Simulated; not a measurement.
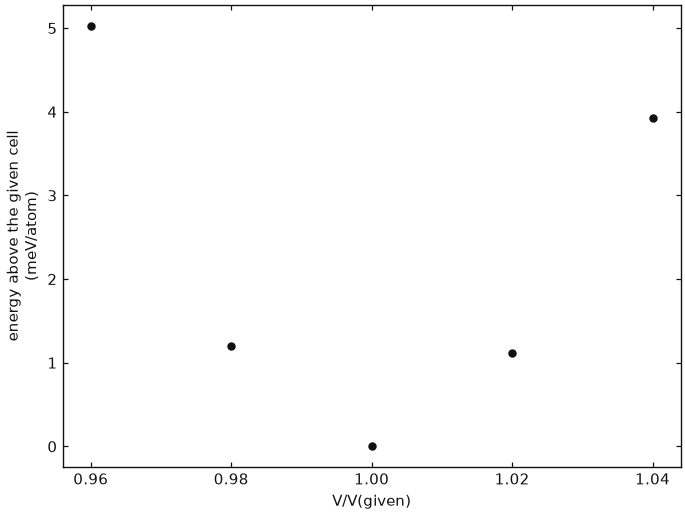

The picture above shows the energy above the given cell against V/V(given).

How it was computed, with an electronic-structure code: plane-wave density functional theory, PAW datasets, Gaussian smearing 0.05 eV: equation of state, the given zero-pressure cell scaled in volume with shape and atoms relaxed (as far as symmetry leaves them free). Level: rPW86-PBE with rVV10, no spin polarisation. The state reached is without moments.

For which of these solids was it computed?
A. CdS, F-43m (No. 216), 26.1 Å³/atom
B. TaC, Fm-3m (No. 225), 11.4 Å³/atom
C. BiTeBr, P3m1 (No. 156), 35.6 Å³/atom

C, BiTeBr: energy above the given cell from 0.00 meV/atom to 5.03 meV/atom. The others give: CdS, energy above the given cell from 0.00 meV/atom to 7.73 meV/atom; TaC, energy above the given cell from 0.00 meV/atom to 19.22 meV/atom.

For BiTeBr, limits of the calculation: no spin-orbit coupling, which matters for these elements.

For TaC, limits of the calculation: no spin-orbit coupling, which matters for these elements.

Timing: 15 of the runs behind this (inputs of 2 to 3 atoms) took 0.7 to 14 s of wall time each (median 1.1 s), on 4 threads of Arm Neoverse V1. Launch command: `dft run input.yaml --threads 4 --pin off --max-ram 8192MiB --backend cpu --events-out ev --progress --plain --runs-dir out`. The hosts were shared, and the program was a development build.
